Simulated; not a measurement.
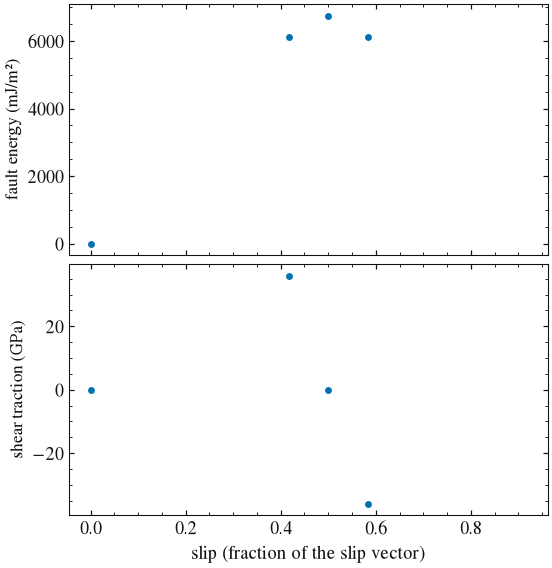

The picture above shows the fault energy and shear traction against slip for TiAl, space group P4/mmm (No. 123).

Starting cell:
```xyz
6
Lattice="-2.7952 0.0000 0.0000 0.0000 -2.7952 0.0000 0.0000 0.0000 12.1162" Properties=species:S:1:pos:R:3 pbc="T T T"
Ti   -2.7952   -2.7952   11.1063
Ti   -2.7952   -2.7952    3.0289
Ti   -2.7952   -2.7952    7.0676
Al   -1.3976   -1.3976    1.0095
Al   -1.3976   -1.3976    5.0482
Al   -1.3976   -1.3976    9.0870
```

Calculation: rigid slide of a crystal across a plane by tilting cell vector c, one fault a cell, unrelaxed, by plane-wave density functional theory with PAW datasets, free energies less that of the undisturbed cell; scalar-relativistic. Level: PBEsol, no spin polarisation.

- wave cutoff: 420 eV
- k mesh: 21×21×5
- occupations: Gaussian
- smearing width: 0.15 eV
- k shift: (0, 0, 0) (mesh steps)
- start: relaxed
- height of the cut: 0 (fraction of cell vector c)
- slip vector: (1, -1) (multiples of cell vectors a and b)

The points at slip 0.5833, 0.6667, 0.75, 0.8333 and 0.9167 follow from computed ones by symmetry.

The points at slip 0.0833, 0.1667, 0.2500, 0.3333, 0.6667, 0.7500, 0.8333 and 0.9167 are left out of the plot. What values does the calculation give there?

| slip (fraction of the slip vector) | fault energy (mJ/m²) | shear traction (GPa) |
| --- | --- | --- |
| 0.0833 | 296.6 | 18 |
| 0.1667 | 1211.0 | 37 |
| 0.2500 | 2720.1 | 53 |
| 0.3333 | 4561.0 | 56 |
| 0.6667 | 4561.0 | −56 |
| 0.7500 | 2720.1 | −53 |
| 0.8333 | 1211.0 | −37 |
| 0.9167 | 296.6 | −18 |

Time and hardware: 7 of the runs behind this (PBEsol single point; inputs of 6 atoms) took 7.3 to 41 s of wall time each (median 31 s), on 2 threads of Intel Xeon 6975P-C (Granite Rapids). Launch command: `dft run input.yaml --threads 2 --pin off --max-ram 5120MiB --backend cpu --events-out ev --progress --plain --runs-dir out`. The hosts were shared with other jobs. The program was a development build.
